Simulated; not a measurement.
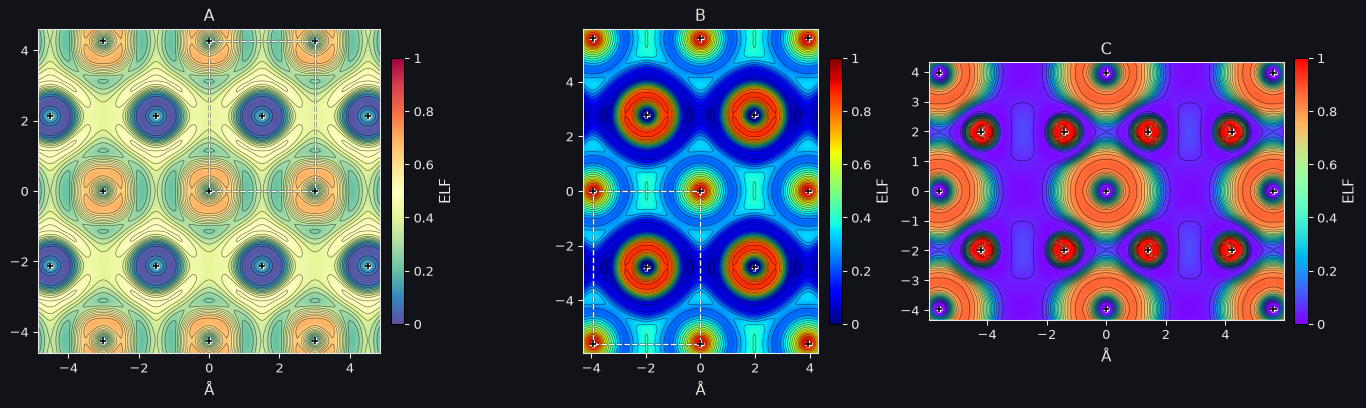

The electron localisation function of 3 systems, each on a plane through atoms (crosses mark nuclei in the plane).

All numbers below come from Kohn-Sham DFT of a periodic cell, PBE, built-in PAW.

System 1: SrCd, the (011̄) plane of the conventional cell. Space group Pm-3m; computed pressure about 3 GPa in this cell.

```
Cd Sr
1.0
     3.94890    0.00000    0.00000
     0.00000    3.94890    0.00000
     0.00000    0.00000    3.94890
Cd Sr
1 1
Cartesian
  0.0000 0.0000 0.0000
  1.9744 1.9744 1.9744
```

System 2: AlRu, the (101) plane of the conventional cell. Space group Pm-3m.

System 3: Li2S, the (011) plane of the conventional cell. Space group Fm-3m; computed pressure about 2 GPa in this cell.

```
S Li
1.0
     5.61211    0.00000    0.00000
     0.00000    5.61211    0.00000
     0.00000    0.00000    5.61211
S Li
4 8
Direct
  0.00000 0.00000 0.00000
  0.50000 0.50000 0.00000
  0.50000 0.00000 0.50000
  0.00000 0.50000 0.50000
  0.75000 0.25000 0.25000
  0.25000 0.75000 0.25000
  0.25000 0.25000 0.75000
  0.75000 0.75000 0.75000
  0.25000 0.25000 0.25000
  0.75000 0.75000 0.25000
  0.75000 0.25000 0.75000
  0.25000 0.75000 0.75000
```

### Which map belongs to which system?

Panel A is system 2, AlRu: the plane holds Ru and Al. Al–Ru (2.61 Å): the ELF is about 0.35 at the midpoint. Panel B is system 1, SrCd: the plane holds Cd and Sr. Sr–Cd (3.42 Å): the ELF is about 0.15 at the midpoint; no localised pair shows between them. Panel C is system 3, Li2S: the plane holds S and Li. Li–S (2.43 Å): the ELF peaks at about 0.85 in the valence shell of S, 0.9 Å from its nucleus, and falls to about 0 next to Li; a largely ionic contact.

Timing: 3 timed runs behind this (PBE single point; inputs of 2 to 3 atoms) took 0.84 to 1.4 s of wall time each, on 1 to 2 threads of Arm Neoverse V1 or Intel Xeon at 2.3 GHz. Launch command of the longest: `dft run input.yaml --threads 1 --pin off --max-ram 3584MiB --backend cpu --events-out ev --progress --plain --runs-dir out`. The hosts were shared with other jobs. The program was a development build.
